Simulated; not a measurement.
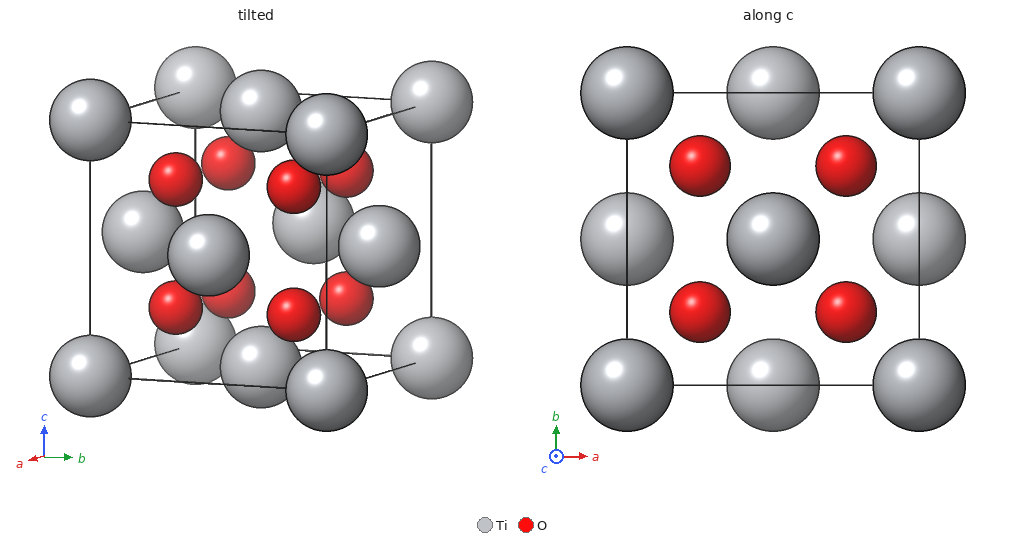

Spheres-only representation of a periodic structure, projected slightly off an axis and along the c axis. One conventional unit cell is outlined, and atoms on its boundary appear in each equivalent place. Cell: a = 5.175 Å, b = 5.175 Å, c = 5.175 Å, α = 90.00°, β = 90.00°, γ = 90.00°.

Caption:

The material is TiO₂. Space group Fm-3m (No. 225), lattice face-centred cubic. Structure type: fluorite (CaF₂ type). The cell comprises 4 formula units: 4 Ti, 8 O. The Ti atoms are each bonded to eight O in a cubic arrangement at about 2.2 Å. O is linked to four Ti in a tetrahedral arrangement at about 2.2 Å.

The initial geometry was a structure as deposited in the Crystallography Open Database, with elements exchanged, so it need not be a known form of the compound. The cell was then strained or its atoms displaced on purpose. A calculation with the program used it as input.

At this level of theory the cell isn't at rest (stretched, at -39 GPa), so its distances can differ from those at equilibrium, the more so the softer the solid.

Time and hardware: the PBEsol single point behind this (3 atoms in its input) took 4.2 s on one thread (processor not recorded). The command was `dft run input.yaml --threads 1 --pin off --max-ram 1331MiB --backend cpu --events-out ev --progress --plain --runs-dir out`. The program was a development build.
